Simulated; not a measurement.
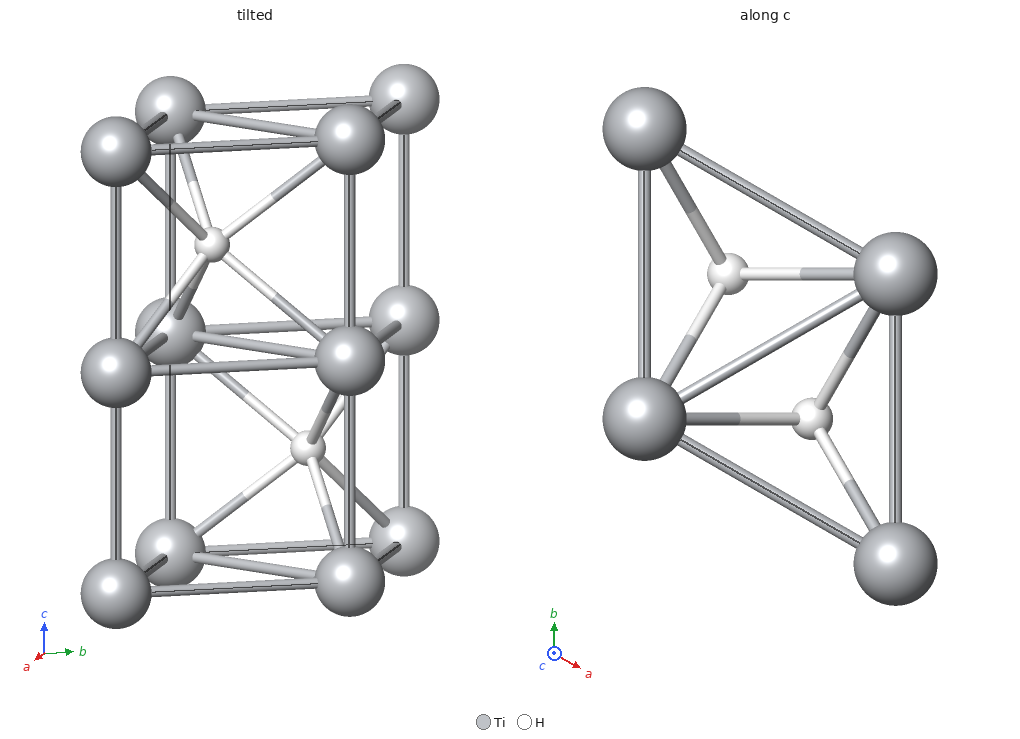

The image is a ball-and-stick drawing of a crystal, viewed slightly off an axis and along the c axis. One conventional unit cell is framed, with atoms on its boundary repeated. Cell: a = 2.87 Å, b = 2.87 Å, c = 5.26 Å, α = 90.00°, β = 90.00°, γ = 120.00°.

It derives from a structure listed in the Materials Project. Earlier steps of the study may have refined or changed the cell and positions. It went into a calculation with the program.

### What structure is drawn here?

The compound is TiH. It belongs to space group P6_3/mmc (No. 194) and has a primitive hexagonal lattice. Type of structure: nickel arsenide (NiAs) type. The cell has 4 atoms, namely 2 Ti, 2 H. Within bonding distance, the neighbour counts come to Ti 14 and H 6.

All computed values are from DFT PBE, scalar-relativistic, plane waves, PAW. Settings: an energy cutoff of 420 eV, 18×18×10 k-mesh, Gaussian smearing of 0.1 eV, no spin polarisation.

### Does it come out as a metal, or with a gap?

No gap: in this calculation bands cross the Fermi level.

### Give the Bader charge of each element.

Ti +0.74 e; H -0.74 e.

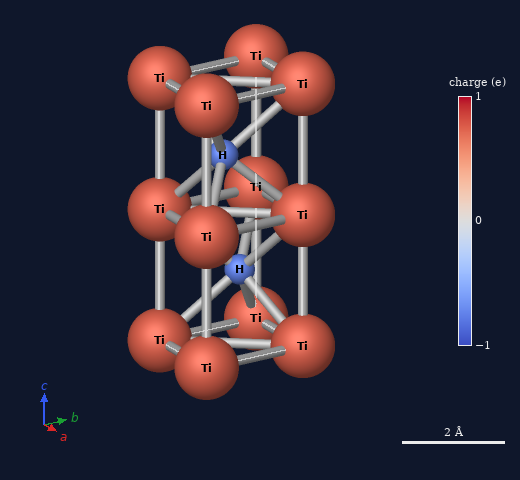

The atoms coloured by those charges. The run's cell of 4 atoms is drawn.

### Can this geometry be taken as optimised?

Yes. All forces vanish to within 0.01 eV/Å. The pressure is 0.0 GPa, close to zero.

The PBE single point behind this (4 atoms in its input) took 32 s of wall time on one thread of Intel Xeon Platinum 8488C (Sapphire Rapids), with a peak memory of 0.52 GiB. The command was `dft run input.yaml --threads 1 --pin off --max-ram 2560MiB --backend cpu --events-out ev --progress --plain --runs-dir out`. The host was shared with other jobs. The program was a development build.
